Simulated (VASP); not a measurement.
Consider CO$_{2}$.

```
CELL_PARAMETERS angstrom
5.28581 0.00000 0.00000
0.00000 4.56222 0.00000
0.00000 0.00000 6.42703
ATOMIC_POSITIONS crystal
C 0.00000 0.00000 0.00000
C 0.50000 0.50000 0.00000
C 0.00000 0.50000 0.50000
C 0.50000 0.00000 0.50000
O 0.00000 0.20478 0.89298
O 0.50000 0.70478 0.89298
O 0.00000 0.79522 0.10702
O 0.50000 0.29522 0.10702
O 0.00000 0.29522 0.39298
O 0.50000 0.79522 0.39298
O 0.00000 0.70478 0.60702
O 0.50000 0.20478 0.60702
```

Space group Cmce; a structure from a database of computed crystals, not necessarily the ambient phase; started from the database structure prototype, which need not be the ambient phase; changed on purpose from its base cell (uniaxial y strain -4.2%); not relaxed (largest force 1.4 eV/Å); computed pressure about 8 GPa in this cell.

The calculation used DFT, PBE, plane waves, PAW in VASP.

Question: What can the converged valence pseudo-density and electron localisation function tell about the bonding?

Answer: C–O (1.16 Å): ρ at the midpoint is about 3.7 e/Å³; the ELF peaks at about 0.85 between the atoms (inside overlapping PAW spheres, so only a guide); a short, multiple covalent bond.

Question: Does the calculation give a band gap?

Answer: It is gapped, with a Kohn–Sham gap of 6.8 eV on the k-point mesh (the band edges may lie off the mesh, which would make the gap smaller).

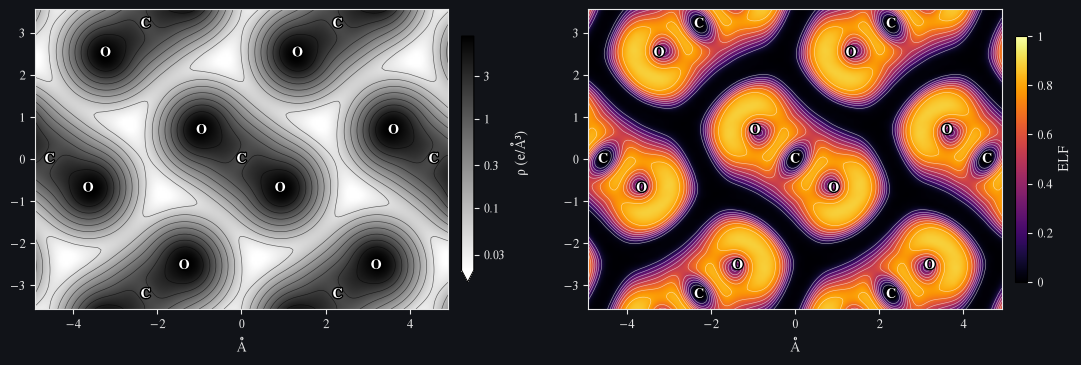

Computed valence pseudo-density and electron localisation function on the (100) plane of the conventional cell, in this order. 

In a PAW calculation such maps are meaningful between the atoms, not at the nuclei.

Timing: the PBE single point behind this (6 atoms in its input) took 98 s on one MPI rank of Intel Xeon Platinum 8488C. Launch command: `mpirun -np 1 vasp_std`. The host was shared with other jobs, which can slow a run.
